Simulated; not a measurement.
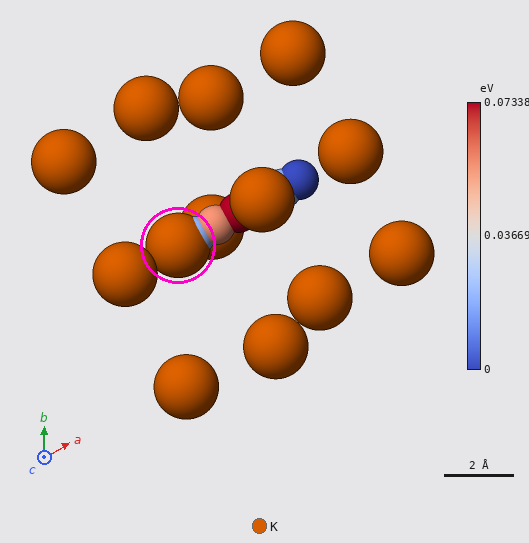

NEB run on a defect cell of composition K with a K vacancy (23 atoms in the cell). Images are numbered from 0 (start) to 6 (end). The start is drawn whole; smaller spheres mark the moving atoms (K) in the later images, joined by lines and coloured by the energy of the image relative to the start. Style: spheres-only. Shown: the atoms within 5.6 Å of the middle of the path, along the c axis. The moving atom is ringed, with any periodic copies.

The calculation used DFT PBEsol, scalar-relativistic, plane waves, PAW. Set-up: plane-wave cutoff 420 eV; k-point mesh 2 × 2 × 2; Gaussian smearing 0.1 eV; 5 movable images; no climbing image; force threshold 0.05 eV/Å; iteration limit 60.

Describe the path and its energy.

Answer. It is a vacancy jump: a nearby atom moves into the empty site and leaves its own site empty. A K atom travels furthest, 4.02 Å from end to end, along [3 0 −1], on a straight line. The barrier is about 0.073 eV in both directions, with image 3 at the top; the ends have the same energy. The band converged in 3 iterations. The largest component of the band force went from 0.09 to 0.0097 eV/Å. No image climbed, so unless symmetry puts the highest image on the saddle point, the true maximum along this path can be higher.

Timing: the PBEsol path search behind this (23 atoms in its input) needed 7.8 min on 4 threads of Arm Neoverse V1, with a peak memory of 7.8 GiB. The command was `dft run input.yaml --threads 4 --pin off --max-ram 9216MiB --backend cpu --events-out ev --progress --plain --runs-dir out`. The host was shared, so the time is rough. The program was a development build.
